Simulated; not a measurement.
System: WS₂, space group R3m, 3 atoms in the cell.

```cif
data_structure
_symmetry_space_group_name_H-M 'R3m:H'
_symmetry_Int_Tables_number 160
_cell_length_a 3.1571
_cell_length_b 3.1571
_cell_length_c 18.1168
_cell_angle_alpha 90.000
_cell_angle_beta 90.000
_cell_angle_gamma 120.000
_cell_volume 156.38
loop_
_atom_site_label
_atom_site_type_symbol
_atom_site_symmetry_multiplicity
_atom_site_Wyckoff_symbol
_atom_site_fract_x
_atom_site_fract_y
_atom_site_fract_z
_atom_site_occupancy
W1 W 3 a 0.66667 0.33333 0.33268 1
S1 S 3 a 0.66667 0.33333 0.08612 1
S2 S 3 a 0.33333 0.66667 0.24583 1
```

DFT PBE+D3(BJ), scalar-relativistic, plane waves, PAW, no spin polarisation, 12×12×12 k mesh, 420 eV cutoff, Gaussian smearing of 0.02 eV.

What will the band structure look like? The path is Γ–T–H2|H0–L–Γ–S0|S2–F–Γ.

The material is gapped. The gap along this path is 0.91 eV and indirect, from the valence-band top at T to the conduction-band bottom between Γ and S0; the smallest direct gap is 1.92 eV, between H0 and L. The top valence level at T is a single band, not degenerate (spin aside). The top valence band spans 2.0 eV and the lowest conduction band 1.3 eV. The direct gaps are 4.05 eV at L, 2.20 eV at T and 3.47 eV at Γ.

Spin-orbit coupling is left out, which matters for W.

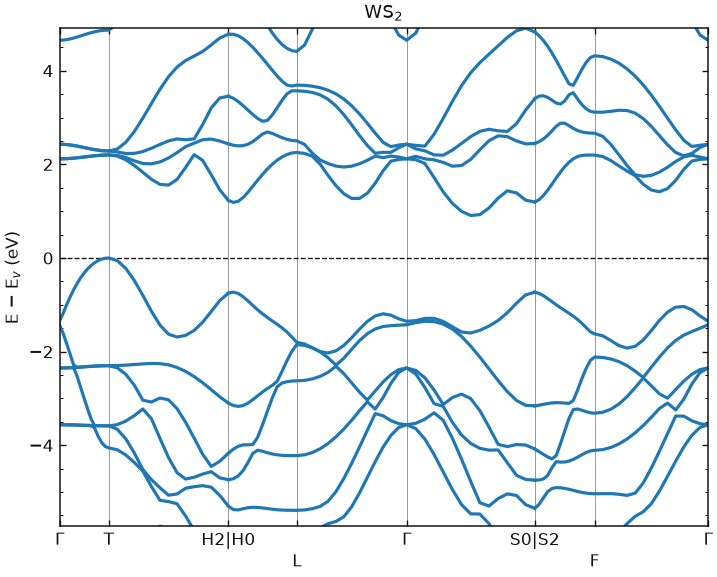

Band structure. Energies are counted from the top of the valence band.

A run of the PBE+D3(BJ) single point behind this (3 atoms in its input) took 48 s of wall time on one thread of AMD EPYC 9R45 (Zen 5). Launch command: `dft run input.yaml --threads 1 --pin off --max-ram 2560MiB --backend cpu --events-out ev --progress --plain --runs-dir out`. The host was shared, and the program was a development build.
